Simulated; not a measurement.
**Single-point calculation, with input and output: TiSi2**

TiSi2 (Fddd, 6 atoms in the cell), computed with DFT, r2SCAN, plane waves, PAW, no spin polarisation.

The structure derives from an entry of the Crystallography Open Database. Figures and captions count atoms from 1; the log counts them from 0 in places.

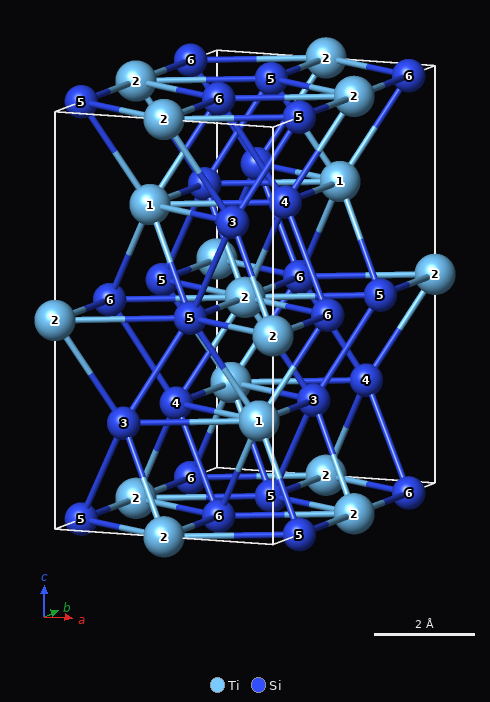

Fig. 1: The structure (ball-and-stick view of the cell 4 times as large as that of the calculation, set on its symmetry axes, seen slightly off an axis; atoms are numbered from 1 in the order of the input).

Results in brief

| quantity | value |
| --- | --- |
| outcome | converged |
| space group (tolerance 0.01 Å) | Fddd (70) |
| electrons treated | 40 |
| free energy | −7568.1862 eV |
| Fermi energy | 12.689 eV |
| gap on the k-point mesh | none (metallic) |
| pressure | 0.01 GPa |
| largest force (length of the vector) | under 0.001 eV/Å |
| hardware | 2 threads of Arm Neoverse V1, 24 GiB of memory available, shared host |
| wall time | 39 s (CPU time 77 s) |
| peak memory | 0.81 GiB |

Settings noted for this run: scf.eigensolver.kind set to davidson; basis.precision set to f64.

Input file
```yaml
crystal:
  lattice:
    - [0.0, 4.1159871625, 4.2581108957]
    - [2.3903428563, 0.0, 4.2581108957]
    - [2.3903428563, 4.1159871625, 0.0]
  atoms:
    - { symbol: Ti, position: [0.75, 0.75, 0.75] }
    - { symbol: Ti, position: [0.5, 0.5, 0.5] }
    - { symbol: Si, position: [0.0873300282, 0.4126699718, 0.0873300282] }
    - { symbol: Si, position: [0.4126699718, 0.0873300282, 0.4126699718] }
    - { symbol: Si, position: [0.1626699718, 0.8373300282, 0.1626699718] }
    - { symbol: Si, position: [0.8373300282, 0.1626699718, 0.8373300282] }
basis:
  ecutwfc: 500
  precision: f64
kpoints:
  mp_grid: { grid: [10, 10, 10] }
hamiltonian:
  xc: r2scan
scf:
  occupations: { method: gaussian, width: 0.1 }
  eigensolver: { kind: davidson }
output:
  forces: true
  eigenvalues: true
  stress: true
```

Command:
```bash
dft run input.yaml --threads 2 --pin off --max-ram 5120MiB --backend cpu --events-out ev --progress --plain --runs-dir out
```

What the program printed
```
Engine: dft, aarch64-unknown-linux-gnu
Pseudopotentials: kind: paw
Pseudopotential: Ti, paw, valence charge 12, recommended cutoff 500 eV (meta_gga), Ti.paw
Pseudopotential: Si, paw, valence charge 4, recommended cutoff 500 eV (meta_gga), Si.paw
Functional definition: r2SCAN
  parameter k0 = 0.174
  parameter k1 = 0.065
  parameter a1 = 4.9479
  exchange = r2scan_x(k0 = k0, k1 = k1, a1 = a1)
  correlation = r2scan_c
Crystal: 6 atoms, lattice volume = 83.788 Å³
Basis set: ecut = 500 eV, 2129 PW (Γ), exchange–correlation on 180×144×144 points (64 copies of the dense FFT grid, shifted against one another)
Bands: 26, of which v1, the nominal top of the filled ones, is band 20 counted from 1 (19 counted from 0)
Symmetry: 8 space group operations
Space group: Fddd (ITA 70), of the structure as read, at distance tolerance 4.4e-5 Å
k-points: 171 of 1000
Non-local potential: Ti, projectors of the file, l = 0: 3, l = 1: 2, l = 2: 3, l = 3: 1
Non-local potential: Si, projectors of the file, l = 0: 2, l = 1: 2, l = 2: 2
PAW form: soft (Blöchl's): semilocal exchange-correlation on the pseudo side does not see the compensation charge
PAW frozen core: Ti, regenerated for the run's functional (the file was generated under x = pbe(κ = 0.804, μ = 0.2195149727645171), c = pbe(β = 0.06672455060314922))
PAW frozen core: Si, regenerated for the run's functional (the file was generated under x = pbe(κ = 0.804, μ = 0.2195149727645171), c = pbe(β = 0.06672455060314922))
PAW one-centre angular grid: Ti, 590 points (default); XC on 160 Gauss nodes
PAW one-centre angular grid: Si, 302 points (default); XC on 160 Gauss nodes
Initial density: superposition of atomic densities (neutral atoms: chi_scale 0, normalization atom), corrected by the library's trained network
Initial wavefunctions: pseudopotential atomic-orbital guess
Functional: x = r2scan, c = r2scan; τ floored in thin density (d = 2e-4 eV/Å³)
SCF iter   1: F=—  HF=-7568.067408 eV  |F-HF|=—  |Δ(HF+E_count)|=         —  Δρ=9.09e-3  dr2=5.81e-2  dr2_τ=5.06e-2  ethr=1.77e-3  ⟨swp⟩=9.7  Hψ=22958  notcnv=0
preconditioner: auto → Kerker (q_TF=auto, 2.412 Å⁻¹)  [metal: Δε(μ)=0.014 eV  Ē_g=6.908 eV  σ=0.100 eV  W_gap=0.08  n_scr=16 (ndim 8)  ℏωp=19.9 eV  f_vac=0.000  D(μ)=2.03/eV (n_scr^D=12)]
SCF iter   2: F=—  HF=-7568.185570 eV  |F-HF|=—  |Δ(HF+E_count)|=   1.18e-1  Δρ=3.96e-3  dr2=1.21e-2  dr2_τ=7.94e-4  ethr=1.45e-4  ⟨swp⟩=5.0  Hψ=14795  notcnv=0  defer=34
SCF iter   3: F=—  HF=-7568.186248 eV  |F-HF|=—  |Δ(HF+E_count)|=   6.78e-4  Δρ=2.21e-3  dr2=4.08e-3  dr2_τ=6.38e-5  ethr=3.02e-5  ⟨swp⟩=2.3  Hψ=8062  notcnv=0  defer=11
iter 4 solved again at ethr=1.08e-7 eV; its pass at ethr=1.02e-5 eV (dr2=4.34e-5 eV) is discarded
SCF iter   4: F=—  HF=-7568.186155 eV  |F-HF|=—  |Δ(HF+E_count)|=   9.32e-5  Δρ=2.50e-4  dr2=6.28e-5  dr2_τ=2.50e-6  ethr=1.08e-7  ⟨swp⟩=5.0  Hψ=22255  notcnv=0  defer=2
eigensolver tolerance schedule calibrated: the retry pair's looser diagonalisation under-reported the residual by θ = 0.31 (0.16/decade); ethr = c·dr2/N_el runs at the constant in force after the calibration composes with the one it found (an armed cap, an earlier calibration), c = 4.1e-2
SCF iter   5: F=—  HF=-7568.186157 eV  |F-HF|=—  |Δ(HF+E_count)|=   1.61e-6  Δρ=4.71e-5  dr2=1.93e-6  dr2_τ=2.61e-7  ethr=6.41e-8  ⟨swp⟩=4.6  Hψ=11055  notcnv=0  defer=2
SCF iter   6: F=—  HF=-7568.186157 eV  |F-HF|=—  |Δ(HF+E_count)|=   6.33e-7  Δρ=1.46e-5  dr2=2.17e-7  dr2_τ=4.26e-9  ethr=1.97e-9  ⟨swp⟩=4.1  Hψ=10768  notcnv=0  defer=1
SCF iter   7: F=-7568.186157 eV  HF=-7568.186157 eV  |F-HF|=2.08e-8  |Δ(HF+E_count)|=   1.50e-8  Δρ=4.60e-6  dr2=2.56e-8  dr2_τ=1.04e-9  ethr=2.21e-10  ⟨swp⟩=5.0  Hψ=12068  notcnv=0  defer=1
SCF 1 converged in 7 iterations: F = -7568.186157 eV  dr2 = 2.56e-8
  Residual-converged pass: ⟨swp⟩=3.0  Hψ=9064  notcnv=0  max |occ|·‖R‖ = 6.6e-6 eV (tolerance 6.7e-6 eV)  dr2=2.59e-8  dr2_τ=1.05e-9  dr2_onsite=1.77e-9  max |Δocc| = 1.9e-8
  greatest PAW one-centre occupation: 1.002 electrons in one spin orbital (limit 2), on the Ti atom at site 1 (counted from 0), in its partial waves of l = 1
SCF converged after 7 iterations
Free energy (F): -7568.186157 eV
Harris-Foulkes:  -7568.186157 eV  (|F-HF|=2.08e-8)
Internal energy: -7568.175933 eV  (E = F + TS)
E sigma→0 (E₀):  -7568.181045 eV
Entropy (-TS):   -0.010224 eV (-1.704 meV/atom)
Fermi energy:    12.689320 eV
--- Per-component energies (eV) ---
  E_band       = -244.515389
  E_kinetic    = 720.526699
  E_local      = -2014.239017  (includes V_loc(G=0)·N_el)
  E_nonlocal   = 111.469025
  E_hartree    = 879.186923
  E_xc         = -399.424473
  E_vxc        = -476.771643  (∫ρ·V_xc dr)
  E_paw        = -4191.499320  (= ΣΔE_a)
  E_vpaw       = -370.871705  (= ΣTr[D̂ρ^β])
  E_aug_tail   = 0.000202  (compensation charges beyond the density's cutoff)
  E_vtau       = 26.988019  (kinetic-family band-sum trace: ∫τ·v_τ [+ j·A + Jᵃ·Aᵃ] dr)
  E_ewald      = -2673.383324
  E_core_change = -0.812646  (= ΣΔE_core)
  E_smearing   = -0.010224  (= −TS)
  E_closure    = -0.000000  (closes the sum)
  Σ components = -7568.186157   (vs F -7568.186157, Δ=0.00e0)
--- Forces (eV/Å), atoms counted from 1 ---
  atom   1  Ti    -0.00000000     0.00000000     0.00000000
  atom   2  Ti     0.00000000    -0.00000000     0.00000000
  atom   3  Si     0.00000000    -0.00014280     0.00000000
  atom   4  Si    -0.00000000     0.00014280     0.00000000
  atom   5  Si    -0.00000000     0.00014280     0.00000000
  atom   6  Si     0.00000000    -0.00014280    -0.00000000
  max |Σ_I F_I| component: 0.00e0 eV/Å
--- Stress (GPa, compression-positive) ---
        0.008016       0.000000      -0.000000
        0.000000       0.014375       0.000000
       -0.000000       0.000000       0.005998
  P = ⅓ Tr σ = 0.0095 GPa (0.095 kbar)
--- Band table (eV; the first three rows and the last of 171) ---
  k-point 0: bands = ["-45.9634", "-45.9331", "-21.2958", "-21.2799", "-21.2025", "-21.1872", "-21.1621", "-21.1605", "-0.6969", "5.6432", "6.6928", "6.8907", "7.2890", "8.6256", "8.7789", "9.9058", "10.2499", "10.3672", "10.6689", "11.1199", "11.6987", "14.9518", "16.0488", "16.3412", "16.3436", "16.3455"]
  k-point 1: bands = ["-45.9629", "-45.9336", "-21.2954", "-21.2796", "-21.2051", "-21.1872", "-21.1623", "-21.1601", "-0.5850", "5.4707", "6.1135", "6.8528", "7.6245", "8.6414", "8.9025", "9.8672", "10.1419", "10.3516", "11.1296", "11.1902", "11.6721", "14.8409", "15.9929", "16.0348", "16.2690", "16.4109"]
  k-point 2: bands = ["-45.9612", "-45.9351", "-21.2956", "-21.2773", "-21.2126", "-21.1867", "-21.1637", "-21.1582", "-0.2558", "5.0606", "5.2477", "6.8050", "7.6244", "8.4858", "9.4251", "9.4864", "10.5819", "10.7259", "11.3963", "11.4487", "11.9261", "14.5190", "15.6593", "15.7639", "15.9168", "16.0105"]
  k-point 170: bands = ["-45.9481", "-45.9481", "-21.2550", "-21.2550", "-21.2342", "-21.2342", "-21.1608", "-21.1608", "1.3562", "1.3562", "7.4130", "7.4130", "7.4862", "7.4862", "9.5183", "9.5183", "10.9094", "10.9094", "11.6174", "11.6174", "13.5178", "13.5178", "16.1125", "16.1125", "16.3246", "16.3246"]
```
